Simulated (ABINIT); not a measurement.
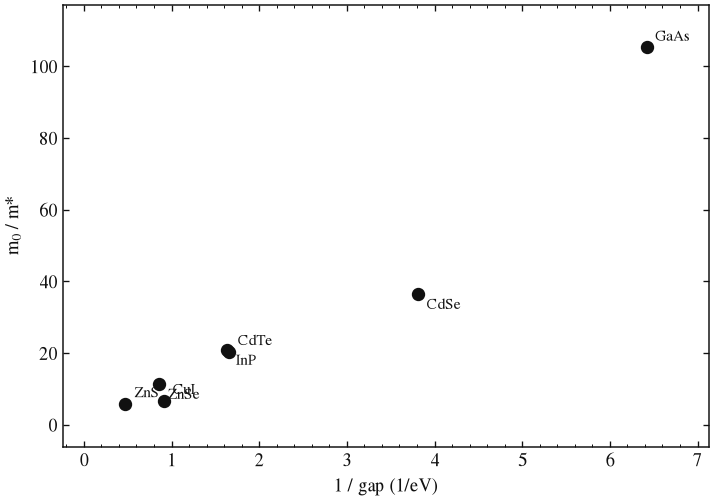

Inverse electron mass at the conduction-band bottom at Γ (harmonic mean of the principal masses, from density-functional perturbation theory in ABINIT) against the inverse direct gap on the same cell, functional and potentials, for zincblende compounds. No spin polarisation, no spin-orbit coupling; potentials: JTH PAW LDA v2.0, PseudoDojo NC SR LDA v0.4.1 standard, PseudoDojo NC SR PBE v0.4.1 standard, PseudoDojo NC SR PBE v0.5 stringent, PseudoDojo NC SR PBEsol v0.4 stringent and PseudoDojo NC SR PBEsol v0.4.1 standard.

> How does the electron mass follow the gap?

The two-band k·p rule m0/m* = 1 + Ep/Eg turns each pair into an energy Ep: GaAs 16.2, CdSe 9.3, CdTe 11.7, InP 12.2, CuI 6.3, ZnSe 12.2 and ZnS 10.2 eV, with a median of 11.7 eV. Ep varies from compound to compound, so the gap fixes the mass only roughly.

| compound | functional | a (Å) | gap at Γ (eV) | m*/m0 |
| --- | --- | --- | --- | --- |
| GaAs | PBE | 5.747 | 0.156 | 0.0095 |
| CdSe | LDA | 6.141 | 0.262 | 0.0274 |
| CdTe | LDA | 6.410 | 0.604 | 0.049 |
| InP | PBEsol | 5.861 | 0.611 | 0.048 |
| CuI | PBE | 6.063 | 1.093 | 0.149 |
| ZnSe | PBEsol | 5.668 | 1.168 | 0.088 |
| ZnS | PBE | 5.404 | 2.113 | 0.171 |

This Ep is only what the two-band rule gives at this level of theory; tabulated Kane energies are larger. An understated gap makes such a mass too light. Spin-orbit coupling is left out, which matters for I, Te, In, Se and As. The usual form of CdSe is wurtzite, though both occur.

Timing: 14 timed runs behind this (inputs of 2 atoms) needed 10 s to 7.5 min of wall time each (median 55 s), on 1 to 4 threads or MPI ranks of various AMD EPYC, Arm Neoverse and Intel Xeon processors. Of these: LDA single point (2 runs), 12 to 20 s each on 1 to 4 threads or MPI ranks; PBE single point (3 runs), 43 s to 2.2 min each on one thread. Launch command of the longest: `abinit run.abi > log 2>&1`. Each time covers all that its run computed. The hosts were shared with other jobs, which can slow a run.
